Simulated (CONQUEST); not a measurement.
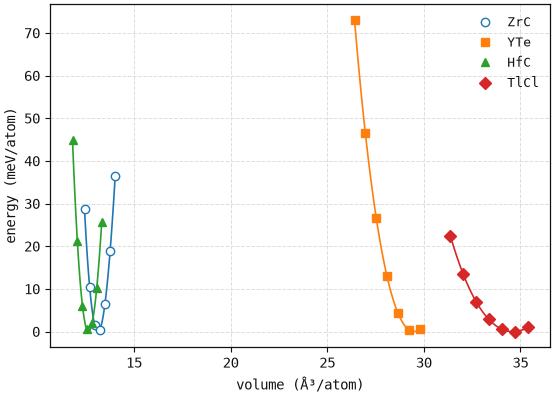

The picture above shows the energy against volume, with one curve for each compound, for HfC, TlCl, YTe and ZrC (all in space group Fm-3m (No. 225)).

How it was computed, with CONQUEST 1.3: DFT in numerical atomic orbitals with pseudopotentials, no spin polarisation; energies at scaled volumes of the given cell, shape and fractions fixed, counted from the fit's minimum, third-order Birch-Murnaghan fit. Level: PBE.

- occupations: Fermi–Dirac
- smearing width: 0.05 eV
- potentials: PseudoDojo NC PBE

Settings that differ: ZrC: k mesh 7×7×5; YTe: k mesh 6×6×5; HfC: k mesh 7×7×5; TlCl: k mesh 6×6×4.

The numbers behind the figure:

ZrC:
| volume (Å³/atom) | energy (meV/atom) |
| --- | --- |
| 12.43 | 28.67 |
| 12.70 | 10.48 |
| 12.96 | 1.63 |
| 13.23 | 0.38 |
| 13.49 | 6.54 |
| 13.76 | 18.79 |
| 14.02 | 36.42 |

YTe:
| volume (Å³/atom) | energy (meV/atom) |
| --- | --- |
| 26.41 | 73.12 |
| 26.97 | 46.44 |
| 27.53 | 26.65 |
| 28.09 | 12.95 |
| 28.66 | 4.31 |
| 29.22 | 0.40 |
| 29.78 | 0.54 |

HfC:
| volume (Å³/atom) | energy (meV/atom) |
| --- | --- |
| 11.81 | 44.79 |
| 12.07 | 21.27 |
| 12.32 | 6.10 |
| 12.57 | 0.55 |
| 12.82 | 2.02 |
| 13.07 | 10.17 |
| 13.32 | 25.58 |

TlCl:
| volume (Å³/atom) | energy (meV/atom) |
| --- | --- |
| 31.37 | 22.42 |
| 32.04 | 13.43 |
| 32.70 | 6.96 |
| 33.37 | 2.85 |
| 34.04 | 0.59 |
| 34.71 | −0.04 |
| 35.37 | 0.98 |

Limits of the calculation: spin-orbit coupling left out, heavy elements (TlCl).

Run times: 4 timed runs behind this (PBE equation of state) took 3.5 to 13 min of wall time each, on one thread of AMD EPYC 9R45 (Zen 5) or Intel Xeon Platinum 8488C (Sapphire Rapids). The hosts were shared, so the times are rough.
